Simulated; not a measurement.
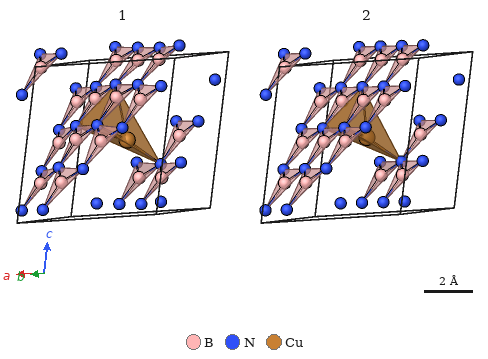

Two geometries of a defect cell of composition CuB16N16 (cell charge +1), drawn at one scale. One is the start of a relaxation, the other its converged end. A polyhedral model of the cell of the calculation (origin shifted), seen from a free direction.

Method: DFT PBE+D3(BJ), scalar-relativistic, plane waves, PAW. Settings: plane-wave cutoff 420 eV; k-point mesh 2 × 2 × 2; occupations gaussian; smearing width 0.02 eV; mesh shifted by (0.5, 0.5, 0.5); no spin polarisation; atoms relaxed in a fixed cell; force threshold 0.02 eV/Å; at most 60 steps.

Which one is relaxed?

Answer. Structure 1 is the relaxed one. Case: Cu interstitial, charge +1, atoms relaxed. The atom that moves furthest is the Cu atom (0.24 Å along [−2 0 −1]). By element the largest moves are Cu 0.24 Å, B 0.21 Å, N 0.19 Å. The cell doesn't change. Some distances before and after: B–Cu 2.151 → 2.511 Å, Cu–N 2.040 → 2.394 Å, B–Cu 1.909 → 2.231 Å, Cu–N 2.134 → 2.395 Å. Among the angles between lasting bonds that change: B–N–Cu 132.2° → 116.4°, N–Cu–N 143.1° → 158.0°, B–N–Cu 138.9° → 125.5°. The energy falls by 1.150 eV per cell of the calculation in 5 geometry steps. The largest force component goes from 4.1 to 0.0088 eV/Å.

Limits of the set-up: the periodic images lie only 6.7 Å apart, so the values are limited by the cell's size; the cell is charged, on a uniform background, and energies carry no finite-size correction.

Timing: a run of the PBE+D3(BJ) relaxation behind this (33 atoms in its input) took 17 s of wall time on 4 threads of AMD EPYC 9R14 (Zen 4), with a peak memory of 0.93 GiB. Launch command: `dft run input.yaml --threads 4 --pin off --max-ram 8192MiB --backend cpu --events-out ev --progress --plain --runs-dir out`. The host was shared with other jobs. The program was a development build.
